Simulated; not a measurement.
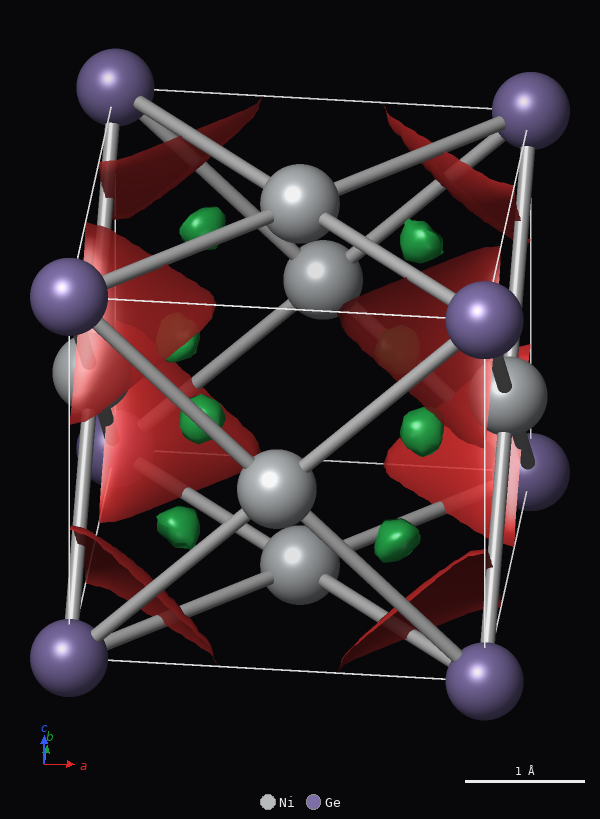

*Ni$_{3}$Ge. Deformation density (self-consistent density less superposed neutral spherical atoms): green surfaces at +0.02 and red ones at −0.02 e/Å³, in the conventional cell seen at an oblique angle (the regions close to the nuclei are left out). Cores are masked to 0.8 Å (Ni) and 0.8 Å (Ge).*

Space group Pm-3m; the calculation finds a residual pressure of about 8 GPa at this fixed cell; computed without spin polarisation. The cell comes from a database of computed structures, not from a measurement.

All numbers below come from DFT PBE, scalar-relativistic, plane waves, PAW.

Core electrons are frozen (PAW), so the fields are smoothed inside the atomic spheres.

```
CELL_PARAMETERS angstrom
3.53033 0.00000 0.00000
0.00000 3.53033 0.00000
0.00000 0.00000 3.53033
ATOMIC_POSITIONS crystal
Ni 0.50000 0.00000 0.50000
Ni 0.00000 0.50000 0.50000
Ni 0.50000 0.50000 0.00000
Ge 0.00000 0.00000 0.00000
```

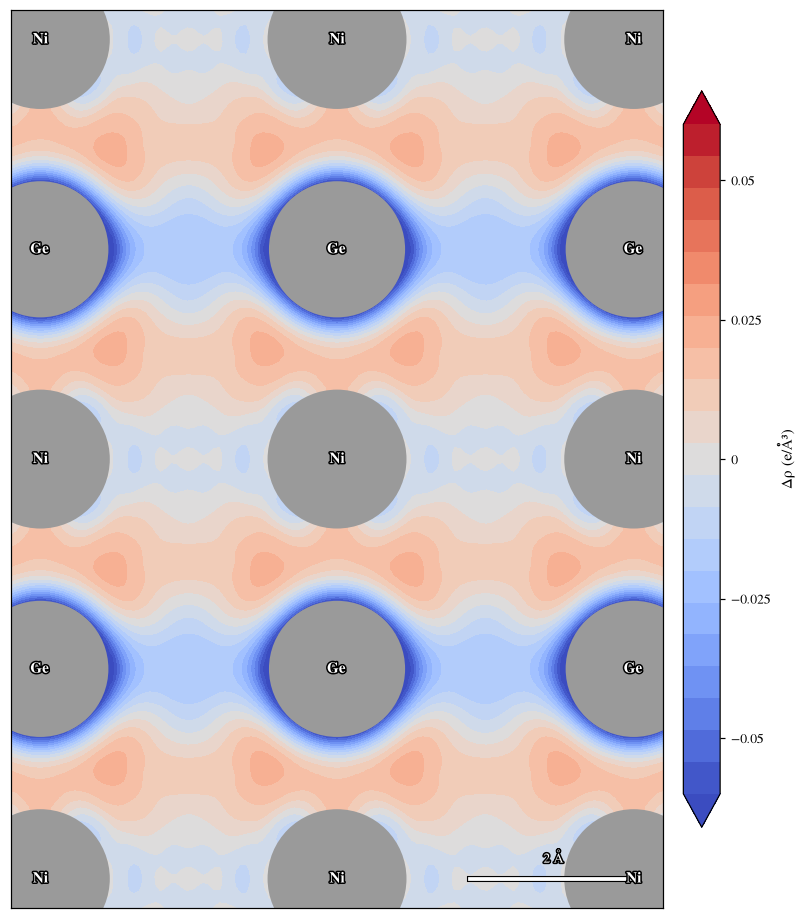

Second picture: a map on the (110) plane of the conventional cell, with grey discs over the atomic cores.

Read the map: where is density gained and where lost?

Ni–Ni (2.50 Å): Δρ is +0.012 e/Å³ at the midpoint (this contact isn't in the plane drawn). Ge–Ni (2.50 Å): Δρ is +0.012 e/Å³ at the midpoint. Over the whole cell, outside the masked cores, the largest gain, 0.02 e/Å³, lies 1.5 Å from a nickel nucleus and 1.5 Å from a germanium one, and the largest loss lies at the edge of the masked core of Ge. The rearranged charge, half the integral of |Δρ|, is about 0.10 e an atom. Bader charges: Ni −0.09 and Ge +0.27 e. Among metals such charges hang on how the charge between the atoms is shared out.

Metal or insulator at this level?

It is metallic at this level of theory.

Timing: the run behind this (4 atoms in its input) took 28 s on 2 threads of Arm Neoverse N1, with a peak memory of 0.4 GiB. The command was `dft run input.yaml --threads 2 --pin off --max-ram 4096MiB --backend cpu --events-out ev --progress --plain --runs-dir out`. The host was shared with other jobs. The program was a development build.
